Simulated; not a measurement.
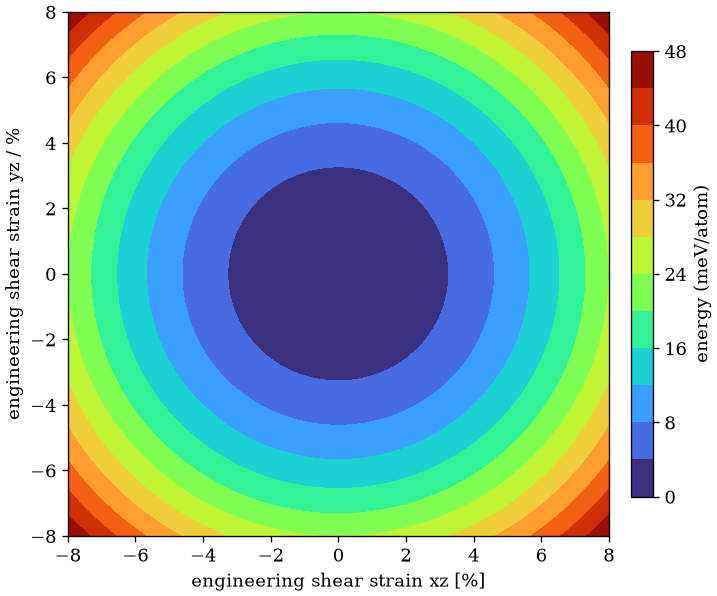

Energy landscape of BeS (F-43m, No. 216; 2 atoms in the cell). The energy is mapped over two homogeneous strains. The first coordinate is: engineering shear strain xz; the second: engineering shear strain yz. Relaxed at each point: the atoms inside the fixed cell. The grid has 7 × 7 points; 10 points were computed and 39 follow by symmetry. Points are written as (first, second). All energies are given in meV/atom relative to the lowest grid point. These are results of an electronic-structure code, DFT PBE, scalar-relativistic, plane waves, PAW, not measurements. Settings: cutoff 520 eV, k-mesh 8×8×8, gaussian smearing 0.05 eV, no spin polarisation.

In the figure: filled contours. Between grid points the surface is interpolated. 

### Summarise what can be read from the map.

The lowest grid point is at (0.0 %, 0.0 %). It is the only kind of minimum in the scanned range. The highest grid point, (−8.0 %, −8.0 %), lies 47.7 meV/atom above the lowest. Round the minimum the contours are nearly round: the two directions are equally stiff and uncoupled. The gap on the k-mesh is 3.1 eV at the lowest point and runs from 2.5 to 3.1 eV over the map.

Each point was launched as `dft run input.yaml --threads 1 --pin off --max-ram 2048MiB --backend cpu --events-out ev --progress --plain --runs-dir out`. Time for the 10 points that were run: 5.9 min on 1 thread of Arm Neoverse N1, with other jobs on the host.
